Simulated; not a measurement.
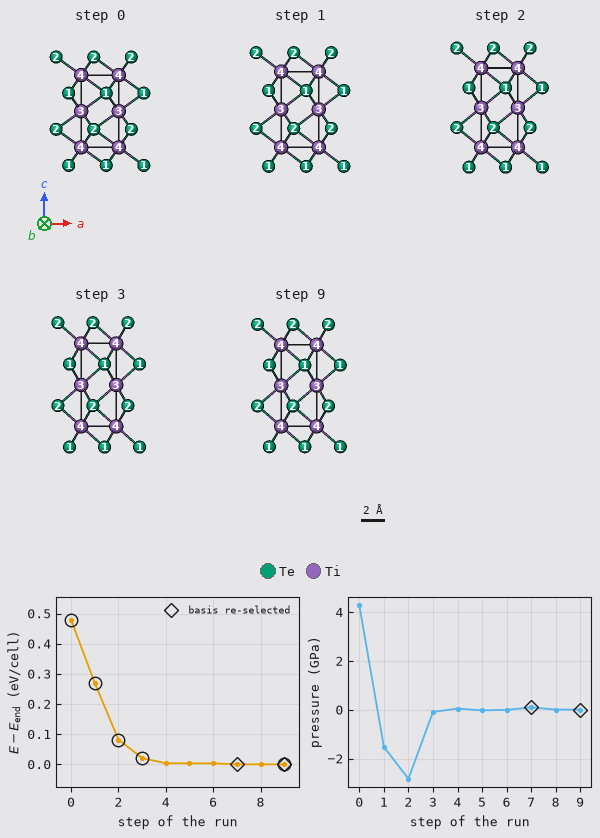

Frames of a relaxation of crystalline TiTe (set up in P6_3/mmc), marked on the history of the run. The picture is a ball-and-stick view of the cell of the calculation, seen along the b axis.

The run lets cell and atoms move.

The calculation used Kohn-Sham DFT of a periodic cell, PBE0, built-in PAW.

Input
```yaml
crystal:
  lattice:
    - [3.842, 0.0, 0.0]
    - [-1.921, 3.3272696013, 0.0]
    - [0.0, 0.0, 6.403]
  atoms:
    - { symbol: Te, position: [0.6666666667, 0.3333333333, 0.75] }
    - { symbol: Te, position: [0.3333333333, 0.6666666667, 0.25] }
    - { symbol: Ti, position: [0.0, 0.0, 0.5] }
    - { symbol: Ti, position: [0.0, 0.0, 0.0] }
hamiltonian:
  xc: pbe0
  pseudopotentials: { kind: paw }
kpoints:
  mp_grid: { grid: [6, 6, 4] }
scf:
  occupations: { method: fermi_dirac, width: 0.05 }
output:
  forces: true
  stress: true
  eigenvalues: true
relax:
  f_tol: 0.01
  max_steps: 40
  cell: { stress_tol: 0.05 }
```

**Describe the path.**

No atom moves by more than 0.005 Å relative to the cell. The volume changes by +0.5 %, with a = b 3.842 → 3.626 Å (−5.6 %), c 6.403 → 7.225 Å (+12.8 %). Among the contacts that change: Te1–Ti3 2.735 → 2.765 Å. Among the angles between lasting bonds that change: Ti3–Te1–Ti4 71.6° → 81.6°, Te1–Ti3–Te2 90.8° → 98.1°, Ti3–Te1–Ti3 89.2° → 81.9°. The space group stays P6_3/mmc (No. 194). The energy falls by 0.479 eV per cell of the calculation in 7 accepted moves (9 points after the start). All forces vanish by symmetry, so only the cell relaxes. Pressure: 4.28 GPa at the start and 0.01 GPa at the end. At 2 points the geometry stayed and the basis and grid were re-selected for the new cell (energy shift of 3.3 meV per cell of the calculation at most each time). Cost: 4.9 min on 1 × NVIDIA H100 80GB HBM3 with 2 threads of AMD EPYC 7R13 Processor (Zen 3), on a shared host, peak memory 3.3 GiB. From step 0 to 1: volume +4.9 %, energy −0.209 eV per cell of the calculation. From step 1 to 2: volume −0.2 %, energy −0.188 eV per cell of the calculation. From step 2 to 3: volume −4.8 %, energy −61.6 meV per cell of the calculation. From step 3 to 9: volume +0.8 %, energy −20.7 meV per cell of the calculation.
